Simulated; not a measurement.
System: KAgF4, space group I4/mcm (No. 140), 12 atoms in the cell, a database entry, rescaled.

```cif
data_structure
_symmetry_space_group_name_H-M 'I4/mcm'
_symmetry_Int_Tables_number 140
_cell_length_a 5.9479
_cell_length_b 5.9479
_cell_length_c 11.2405
_cell_angle_alpha 90.000
_cell_angle_beta 90.000
_cell_angle_gamma 90.000
_cell_volume 397.66
loop_
_atom_site_label
_atom_site_type_symbol
_atom_site_symmetry_multiplicity
_atom_site_Wyckoff_symbol
_atom_site_fract_x
_atom_site_fract_y
_atom_site_fract_z
_atom_site_occupancy
Ag1 Ag 4 d 0.00000 0.50000 0.50000 1
K1 K 4 a 0.50000 0.50000 0.25000 1
F1 F 16 l 0.66100 0.16100 0.12000 1
```

Computed with an electronic-structure code: DFT with PBE, PAW plane waves, no spin polarisation, 5×5×5 k mesh, 420 eV cutoff, Fermi-Dirac smearing of 0.1 eV.

What Bader charges does it give?

The Bader charges are Ag +1.46 e, K +0.90 e and F −0.59 e. Summed over the cell, Ag gives up most (2.9 e) and F takes most (4.7 e). K has the largest basins, 18.2 Å³ on average, and Ag the smallest, 15.7 Å³.

The atoms aren't at rest in this cell (largest force 0.4 eV/Å), so the relaxed material can differ.

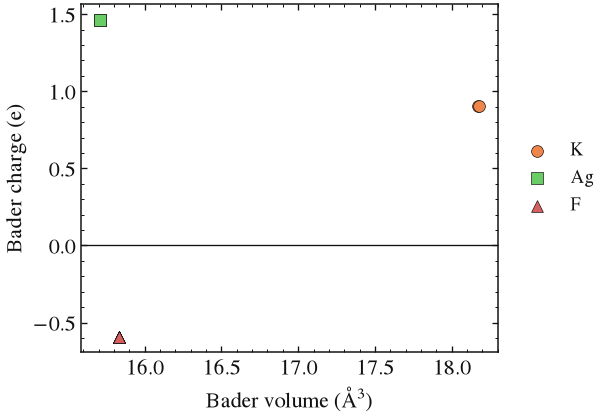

Bader charges of the atoms (positive: electrons lost), against the volumes of their basins.

The run behind this (12 atoms in its input) took 2.5 min on one thread (processor not recorded). The program was a development build.
